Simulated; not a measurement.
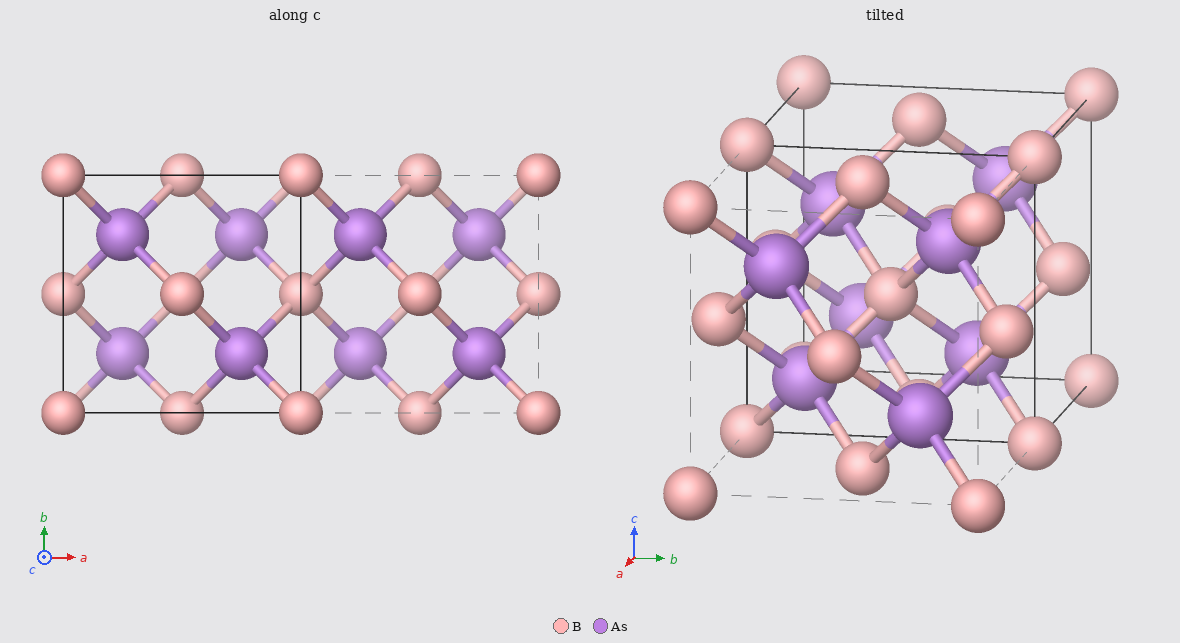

Shown here is a ball-and-stick view of the crystal, taken along the c axis and slightly off an axis. One conventional unit cell is drawn solid; the view covers 2×1×1 cells.

BAs, space group F-43m (No. 216), a = 4.74 Å, b = 4.74 Å, c = 4.74 Å, α = 90.00°, β = 90.00°, γ = 90.00°.

Method used: unnamed code, DFT PBE, scalar-relativistic, plane waves, PAW. It ran with a kinetic-energy cutoff of 420 eV, k-points about 0.23 Å⁻¹ apart, no spin polarisation.

### Is it conducting or gapped at this level?

A semiconductor at this level, with a gap of 1.16 eV on the k-mesh (the true edges may lie between mesh points, so the gap can be somewhat smaller).

### State the electronic part of the dielectric constant.

ε∞ averages 9.7.

Provenance: a structure as deposited in the Crystallography Open Database. The cell was then strained or its atoms displaced on purpose. An electronic-structure calculation with the program was run on it.

Run time: the PBE phonon run behind this took 28 s of wall time on one thread of Intel Xeon 6975P-C (Granite Rapids), with a peak memory of 0.62 GiB. The host was shared, so the time is rough. The program was a development build.
